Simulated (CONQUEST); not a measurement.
**PbF2: band-structure run**

System: PbF2 (Fm-3m, 6 atoms in the cell).
Method: Kohn-Sham DFT of a periodic cell, B86bPBE, PseudoDojo NC PBE, no spin polarisation (CONQUEST 1.3).

The structure derives from an entry of the Crystallography Open Database.

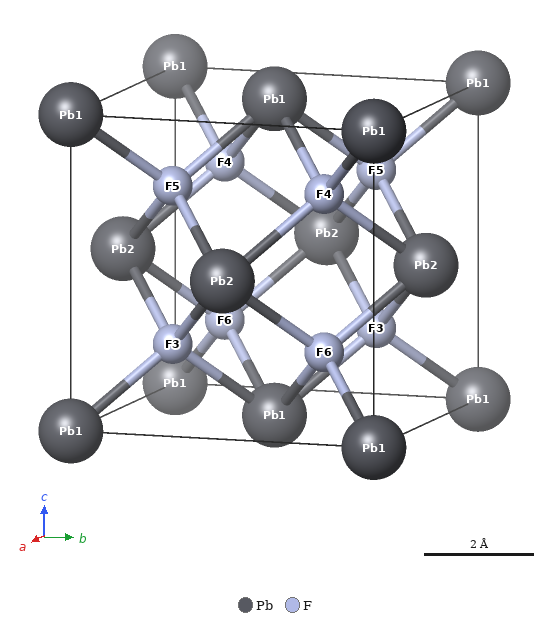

Fig. 1: The structure (ball-and-stick view of the cell 2 times as large as that of the calculation, set on its symmetry axes, seen slightly off an axis; atoms are numbered from 1 in the order of the input). Near neighbours in the crystal (not all of them lie inside the picture): Pb has 8 F at 2.57 Å; F has 4 Pb at 2.57 Å.

## Input file
```
IO.Title PbF2
IO.Coordinates coords.dat
IO.FractionalAtomicCoords T
IO.Iprint 2
IO.Iprint_init 1
General.NumberOfSpecies 2
General.PseudopotentialType hamann
General.DistanceUnits A
General.FunctionalType -105130
General.DifferentFunctional T
AtomMove.TypeOfRun static
AtomMove.FullStress T
Grid.GridCutoff 50
DM.SolutionMethod diagon
Diag.MPMesh F
Diag.kT 0.00183747
minE.SCTolerance 1e-6
SC.MaxIters 100
SC.WaveDependentMetric T
minE.SelfConsistent F
General.LoadRho T
Diag.KspaceLines T
Diag.NumKptLines 9
Diag.NumKpts 6
IO.writeDOS T
%block ChemicalSpeciesLabel
1 207.200 Pb
2 19.000 F
%endblock
%block Diag.KpointLines
0.000000 0.000000 0.000000
0.000000 0.500000 0.000000
0.000000 0.500000 0.000000
0.500000 0.500000 0.000000
0.500000 0.500000 0.000000
0.000000 0.000000 0.000000
0.000000 0.000000 0.000000
0.000000 0.000000 0.500000
0.000000 0.000000 0.500000
0.000000 0.500000 0.500000
0.000000 0.500000 0.500000
0.500000 0.500000 0.500000
0.500000 0.500000 0.500000
0.000000 0.000000 0.500000
0.000000 0.500000 0.000000
0.000000 0.500000 0.500000
0.500000 0.500000 0.000000
0.500000 0.500000 0.500000
%endblock
```

Run as:
```bash
Conquest (self-consistent run, then this one in the same folder)
```

## What the program printed
```
Simulation cell dimensions:     4.1912 A  x     4.1912 A  x     5.9273 A

      Atomic coordinates (A )
         Atom         X         Y         Z  Species
            1    0.0000    0.0000    0.0000        1
            2    3.9602    3.9602    5.6005        1
            3    0.0000    3.9602    2.8003        2
            4    3.9602    0.0000    8.4008        2
            5    0.0000    3.9602    8.4008        2
            6    3.9602    0.0000    2.8003        2
    Using
        This calculation includes non-local pseudopotentials,
         with a maximum core radius of      7.54117217

    Job title: PbF2
    Job to be run: static calculation

    Ground state search:
      Support functions represented with PAO basis
      1:1 PAO to SF mapping
      Non-spin-polarised electrons
      Solving for the K matrix using diagonalisation
      Using Fermi-Dirac smearing

    Integration grid size:     32 x   32 x   36

    Integration grid spacing:  0.131 A  x 0.131 A  x 0.165 A

    Number of species:  2
    --------------------------------------------------------
    |   #  mass (au)  Charge (e)  SF Rad (A )  NSF  Label  |
    --------------------------------------------------------
    |   1    207.200      14.000        4.281   18  Pb     |
    |   2     19.000       7.000        2.634   13  F      |
    --------------------------------------------------------

    LibXC version:  6. 2. 2
    Using the GGA functional Becke 86 with modified gradient correction
    Using the GGA functional Perdew, Burke & Ernzerhof

           radial cut-off to be used is taken to be max PAO cut-off radius for this species:    7.541172

           greatest ang. mom. for making density from PAOs:  2

           radial cut-off to be used is taken to be max PAO cut-off radius for this species:    4.420713

           greatest ang. mom. for making density from PAOs:  2
    Minimum blocs/proc is      576. Maximum blocs/proc is      576
    set_atom_dens: In set_atomic_density, electrons :      56.000000000000
 matrix_size & matrix_size_padH =           88          88

    Screened ion int: energy:    -189.932771458495 Ha

          Harris-Foulkes Energy            :      -239.742565262738452 Ha
          (TS=0 as O(N) or entropic contribution is negligible)
          DFT Total Energy                 :      -239.674228325839550 Ha
          Total number of electrons        :        56.000094689446492
      | Number of electrons      =        56.000095
      |* band energy as 2Tr[K.H] =       -33.603905242120902 Ha
      |  screened ion-ion energy =      -189.932771458495353 Ha
      |  Ha correction           =        -1.462844522631968 Ha
      |  XC correction           =       -14.743044039490233 Ha
      |* Harris-Foulkes energy   =      -239.742565262738452 Ha
      |* DFT total energy        =      -239.674228325839550 Ha
      |  estimated accuracy      =        -0.068336936898902 Ha
    get_E_and_F: Change in energy during last step of electronic optimisation:  0.00000E+00

    BIBLIOGRAPHY: Please consider citing the following references in the conquest.bib file

    CONQUEST:         Bowler2002pt, Miyazaki2004, Nakata2020
    Basis:            Bowler2019
    DM:               Bowler:2006xr
    Pseudopotentials: Hamann2013, Bowler2019
    XC references from LibXC:
      A. D. Becke.,  J. Chem. Phys. 84, 4524 (1986)
      J. P. Perdew, K. Burke, and M. Ernzerhof.,  Phys. Rev. Lett. 77, 3865 (1996)

    Warnings written to file Conquest_warnings; please check
```

## File coords.dat
```
    4.1912481660     0.0000000000     0.0000000000
    0.0000000000     4.1912481660     0.0000000000
    0.0000000000     0.0000000000     5.9273200000
6
  0.0000000000   0.0000000000   0.0000000000 1 T T T
  0.5000000000   0.5000000000   0.5000000000 1 T T T
  0.0000000000   0.5000000000   0.2500000000 2 T T T
  0.5000000000   0.0000000000   0.7500000000 2 T T T
  0.0000000000   0.5000000000   0.7500000000 2 T T T
  0.5000000000   0.0000000000   0.2500000000 2 T T T
```

## Results in brief

```csv
quantity,value
outcome,converged
space group (tolerance 0.01 Å),Fm-3m (225)
electrons treated,56
Fermi energy of the self-consistent step,−3.496 eV
gap on the band path,4.42 eV
hardware,"1 thread of AMD EPYC (Zen 5), 16 GiB of memory available, shared host"
wall time,4.7 s
peak memory,0.21 GiB
```

## Notes

Settings noted for this run: SC.WaveDependentMetric set to T. The settings depart from the standard set-up of this series, which can bear on the numbers. Further notes kept with the run: read_and_write: Functional in input file differs to pseudopotential but proceeding: -105130 101. Points of doubt noted for this run: output prints bohr positions as angstrom; potential of other functional. Spin–orbit coupling is left out, which matters for Pb.
